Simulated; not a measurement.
## Single-point calculation of C₂H₃N

C₂H₃N (molecule in a box, 6 atoms in the cell), computed with DFT PBE+D3(BJ), scalar-relativistic, plane waves, PAW, no spin polarisation.

The structure derives from an entry of the Crystallography Open Database. It belongs to a series of runs on one base structure; here: the molecular layer at its places in the relaxed adsorbed structure. Figures and captions count atoms from 1; the log counts them from 0 in places.

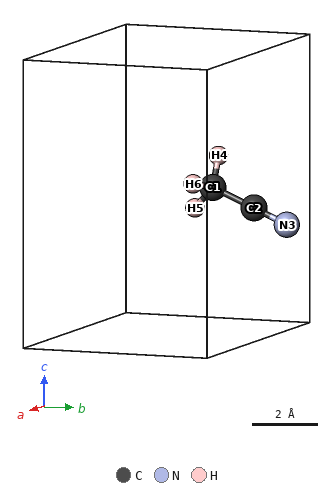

*The structure (ball-and-stick view of the cell of the calculation, with the vacuum cut short, seen slightly off an axis; atoms are numbered from 1 in the order of the input).*

Near neighbours in the crystal (not all of them lie inside the picture): C has 1 C at 1.45 Å and 3 H at 1.10 Å; C has 1 C at 1.45 Å and 1 N at 1.16 Å; N has 1 C at 1.16 Å; H has 1 C at 1.10 Å.

### Input file
```yaml
crystal:
  lattice:
    - [8.6035771648, 0.0, 0.0]
    - [0.0, 6.0836477557, 0.0]
    - [0.0, 0.0, 27.4429828736]
  atoms:
    - { symbol: C, position: [0.5128085272, -0.245441909, 0.6524305377] }
    - { symbol: C, position: [0.5033000218, -0.0269516633, 0.6313771348] }
    - { symbol: "N", position: [0.4952817821, 0.1469566478, 0.6138908838] }
    - { symbol: H, position: [0.4424737793, -0.254023987, 0.6857693429] }
    - { symbol: H, position: [0.4692702706, -0.3676615376, 0.6262199584] }
    - { symbol: H, position: [0.6340755778, -0.2860694663, 0.6610288775] }
basis:
  ecutwfc: 420
kpoints:
  mp_grid: { grid: [2, 3, 1] }
hamiltonian:
  xc: pbe
  dispersion: d3bj
scf:
  occupations: { method: gaussian, width: 0.05 }
output:
  forces: true
  eigenvalues: true
  write_density: true
  volumetric_format: npy
efield:
  axis: 3
  dipole_correction: true
  ramp_width: 0.04
```

Hardware: 4 threads of AMD EPYC (Zen 5), 64 GiB of memory available, shared host.

Launched with:
```bash
dft run input.yaml --threads 4 --pin off --max-ram 10240MiB --backend cpu --events-out ev --progress --plain --runs-dir out
```

### The program's output
```
Engine: dft, x86_64-unknown-linux-gnu
Pseudopotentials: kind: paw
Pseudopotential: C, paw, valence charge 4, recommended cutoff 420 eV (normal), C.paw
Pseudopotential: N, paw, valence charge 5, recommended cutoff 420 eV (normal), N.paw
Pseudopotential: H, paw, valence charge 1, recommended cutoff 420 eV (normal), H.paw
Functional definition: PBE
  parameter kappa = 0.804
  parameter beta = 0.06672455060314922
  exchange = pbe_x(kappa = kappa, mu = beta*pi^2/3)
  correlation = pbe_c(beta = beta)
Crystal: 6 atoms, lattice volume = 1436.397 Å³
Basis set: ecut = 420 eV, 28123 PW (Γ), exchange–correlation on 120×90×384 points (8 copies of the dense FFT grid, shifted against one another)
Bands: 14, of which v1, the nominal top of the filled ones, is band 8 counted from 1 (7 counted from 0)
Symmetry: 1 space group operations
Space group: P1 (ITA 1), of the structure as read, at distance tolerance 1.1e-4 Å
k-points: 4 of 6 (time reversal used)
Non-local potential: C, projectors of the file, l = 0: 2, l = 1: 2, l = 2: 1
Non-local potential: N, projectors of the file, l = 0: 2, l = 1: 2, l = 2: 1
Non-local potential: H, projectors of the file, l = 0: 2, l = 1: 1
PAW form: soft (Blöchl's): semilocal exchange-correlation on the pseudo side does not see the compensation charge
PAW one-centre angular grid: C, 110 points (default); XC on 64 Gauss nodes
PAW one-centre angular grid: N, 110 points (default); XC on 64 Gauss nodes
PAW one-centre angular grid: H, 110 points (default); XC on 64 Gauss nodes
Initial density: superposition of atomic densities (neutral atoms: chi_scale 0, normalization atom), corrected by the library's trained network
Initial wavefunctions: pseudopotential atomic-orbital guess
Functional: x = pbe(κ = 0.804, μ = 0.2195149727645171), c = pbe(β = 0.06672455060314922)
SCF iter   1: F=—  HF=-933.458230 eV  |F-HF|=—  |Δ(HF+E_count)|=         —  Δρ=1.10e-3  dr2=2.74e-2  ethr=1.77e-3  p=0.234 e·Å  D=2.95e-2 V/Å  ΔV_dip=-0.81 eV  dr2_dipole=5.58e-4  V_vac-E_F(+/−)=4.50/5.30 eV  ⟨swp⟩=7.5  Hψ=415  notcnv=0
efield: sawtooth ramp at fractional position 0.1298 (placed from the atoms, in the widest stretch of the axis that holds none; the zero of the levels goes with the place), width 0.0400; the density the first Hamiltonian is built on has a dipole p = 0.234 e·Å; the dipole correction subtracts the counter field D = 2.95e-2 V/Å, which shifts the + side's vacuum level by -0.81 eV against the − side's; the planar-averaged density in the ramp window peaks in size at 2.0e-7 e/Å³
preconditioner: auto → Resta (q_TF=auto, 1.289 Å⁻¹)  ε∞=1.1  [insulator: Δε(μ)=6.870 eV  Ē_g=9.951 eV  σ=0.050 eV  W_gap=1.00  n_scr=54 (ndim 8)  ℏωp=3.4 eV  f_vac=0.891  D(μ)=0.00/eV (n_scr^D=0)  ε∞_Penn≈1.1  vacuum switching on, ρ_ref=7.2e-3 e/Å³]
SCF iter   2: F=—  HF=-933.463852 eV  |F-HF|=—  |Δ(HF+E_count)|=   5.62e-3  Δρ=1.11e-3  dr2=2.20e-2  ethr=1.71e-4  p=0.280 e·Å  D=3.52e-2 V/Å  ΔV_dip=-0.97 eV  dr2_dipole=6.92e-6  V_vac-E_F(+/−)=4.27/5.23 eV  ⟨swp⟩=2.8  Hψ=141  notcnv=0  defer=7
SCF iter   3: F=—  HF=-933.461691 eV  |F-HF|=—  |Δ(HF+E_count)|=   2.16e-3  Δρ=4.05e-4  dr2=3.68e-3  ethr=1.37e-4  p=0.281 e·Å  D=3.54e-2 V/Å  ΔV_dip=-0.97 eV  dr2_dipole=7.29e-5  V_vac-E_F(+/−)=4.25/5.22 eV  ⟨swp⟩=2.0  Hψ=96  notcnv=0  defer=7
SCF iter   4: F=—  HF=-933.463150 eV  |F-HF|=—  |Δ(HF+E_count)|=   1.46e-3  Δρ=1.23e-4  dr2=3.46e-4  ethr=2.30e-5  p=0.298 e·Å  D=3.76e-2 V/Å  ΔV_dip=-1.03 eV  dr2_dipole=6.11e-6  V_vac-E_F(+/−)=4.14/5.17 eV  ⟨swp⟩=3.0  Hψ=78  notcnv=0  defer=7
SCF iter   5: F=—  HF=-933.463684 eV  |F-HF|=—  |Δ(HF+E_count)|=   5.34e-4  Δρ=3.03e-5  dr2=1.66e-5  ethr=2.16e-6  p=0.305 e·Å  D=3.84e-2 V/Å  ΔV_dip=-1.05 eV  dr2_dipole=1.65e-7  V_vac-E_F(+/−)=4.09/5.14 eV  ⟨swp⟩=2.0  Hψ=87  notcnv=0  defer=7
SCF iter   6: F=—  HF=-933.463761 eV  |F-HF|=—  |Δ(HF+E_count)|=   7.71e-5  Δρ=9.30e-6  dr2=8.81e-7  ethr=1.04e-7  p=0.306 e·Å  D=3.85e-2 V/Å  ΔV_dip=-1.06 eV  dr2_dipole=3.47e-9  V_vac-E_F(+/−)=4.07/5.13 eV  ⟨swp⟩=2.0  Hψ=80  notcnv=0  defer=7
SCF iter   7: F=—  HF=-933.463765 eV  |F-HF|=—  |Δ(HF+E_count)|=   4.35e-6  Δρ=3.27e-6  dr2=2.19e-7  ethr=5.51e-9  p=0.306 e·Å  D=3.85e-2 V/Å  ΔV_dip=-1.06 eV  dr2_dipole=2.54e-10  V_vac-E_F(+/−)=4.06/5.12 eV  ⟨swp⟩=2.0  Hψ=77  notcnv=0  defer=7
SCF iter   8: F=-933.463765 eV  HF=-933.463765 eV  |F-HF|=7.89e-9  |Δ(HF+E_count)|=   1.29e-7  Δρ=5.10e-7  dr2=2.93e-9  ethr=6.25e-10  p=0.306 e·Å  D=3.85e-2 V/Å  ΔV_dip=-1.06 eV  dr2_dipole=1.96e-12  V_vac-E_F(+/−)=4.06/5.12 eV  ⟨swp⟩=15.0  Hψ=394  notcnv=0
SCF 1 converged in 8 iterations: F = -933.463765 eV  dr2 = 2.93e-9
  greatest PAW one-centre occupation: 0.841 electrons in one spin orbital (limit 2), on the N atom at site 2 (counted from 0), in its partial waves of l = 0
SCF converged after 8 iterations
Free energy (F): -933.463765 eV
Harris-Foulkes:  -933.463765 eV  (|F-HF|=7.89e-9)
Internal energy: -933.463765 eV  (E = F + TS)
E sigma→0 (E₀):  -933.463765 eV
Fermi energy:    -4.340016 eV
Dipole field:    D = 0.038544 V/Å  (p = 0.305965 e·Å, saw-weighted, corrected)
Work function:   Φ+ = 4.0638 eV   Φ− = 5.1216 eV
Levels:          The Fermi level and band energies are counted from a zero that moves with the ramp; work functions are not
--- Per-component energies (eV) ---
  E_band       = -199.490040
  E_kinetic    = 346.156966
  E_local      = -3222.316652  (includes V_loc(G=0)·N_el)
  E_nonlocal   = 107.849291
  E_hartree    = 1414.230433
  E_xc         = -179.569642
  E_vxc        = -224.957095  (∫ρ·V_xc dr)
  E_paw        = -327.710095  (= ΣΔE_a)
  E_vpaw       = -34.924730  (= ΣTr[D̂ρ^β])
  E_aug_tail   = -0.003938  (compensation charges beyond the density's cutoff)
  E_efield     = 0.005897  (sawtooth field / dipole correction)
  E_vefield    = 0.244056  (∫n·V_field dr)
  E_ewald      = 927.987415
  E_disp       = -0.093439  (pairwise vdW)
  E_smearing   = -0.000000  (= −TS)
  E_closure    = 0.000000  (closes the sum)
  Σ components = -933.463765   (vs F -933.463765, Δ=0.00e0)
--- Forces (eV/Å), atoms counted from 1 ---
  atom   1  C     -0.04297206    -0.05837939    -0.12811247
  atom   2  C     -0.01184924     0.26058695    -0.14999127
  atom   3  N      0.01360647    -0.12991428     0.19194095
  atom   4  H      0.04319485    -0.03116445    -0.01974802
  atom   5  H      0.03566233    -0.03177980     0.08169257
  atom   6  H     -0.03764933    -0.00930716     0.02420385
  max |Σ_I F_I| component: 4.19e-5 eV/Å
--- Band table (eV) ---
  k-point 0: bands = ["-22.2521", "-18.9623", "-12.4323", "-11.1125", "-10.9697", "-8.3729", "-7.8415", "-7.7989", "-0.9138", "-0.2614", "-0.1118", "0.0171", "0.2867", "0.7566"]
  k-point 1: bands = ["-22.2491", "-18.9737", "-12.3853", "-11.1097", "-10.9845", "-8.4448", "-7.8326", "-7.7667", "-0.4884", "-0.2005", "-0.1053", "0.3323", "0.6830", "0.9382"]
  k-point 2: bands = ["-22.2521", "-18.9623", "-12.4323", "-11.1126", "-10.9697", "-8.3729", "-7.8415", "-7.7989", "-0.6067", "-0.3758", "0.0292", "0.1464", "0.3728", "0.4451"]
  k-point 3: bands = ["-22.2491", "-18.9737", "-12.3853", "-11.1098", "-10.9845", "-8.4447", "-7.8328", "-7.7667", "-0.2594", "-0.1476", "-0.0945", "0.4164", "0.8077", "0.8733"]
```

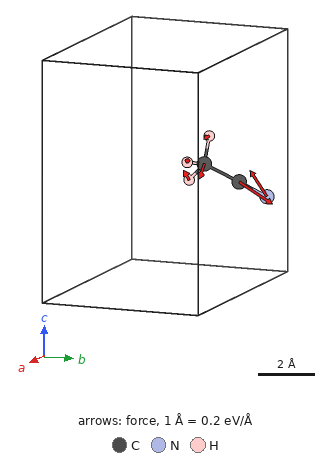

*Forces on the atoms as red arrows (ball-and-stick view of the cell of the calculation, with the vacuum cut short, seen slightly off an axis).*

The largest act on C2 (0.30 eV/Å); N3 (0.23 eV/Å); C1 (0.15 eV/Å); H5 (0.09 eV/Å). Atoms are counted from 1 in the order of the input and aren't labelled in the picture. The geometry is not a stationary point of this energy.

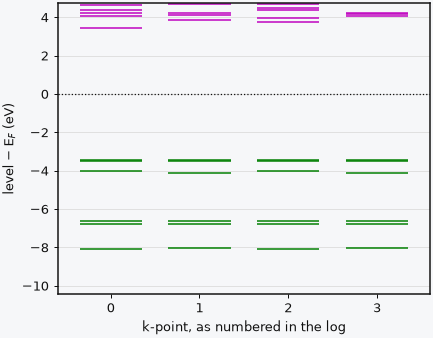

*Kohn–Sham levels near the Fermi level (dotted) at the few k-points that the log prints; levels within 0.02 eV of each other stand side by side.*

Among these points the highest filled and lowest empty levels are 6.85 eV apart, which is the gap on the mesh.

### Summary

| quantity | value |
| --- | --- |
| outcome | converged |
| electrons treated | 16 |
| free energy | −933.4638 eV |
| Fermi energy | −4.340 eV |
| gap on the k-point mesh | 6.85 eV |
| largest force (length of the vector) | 0.301 eV/Å |
| wall time | 1.7 s (CPU time 5.7 s) |
| peak memory | 1.2 GiB |
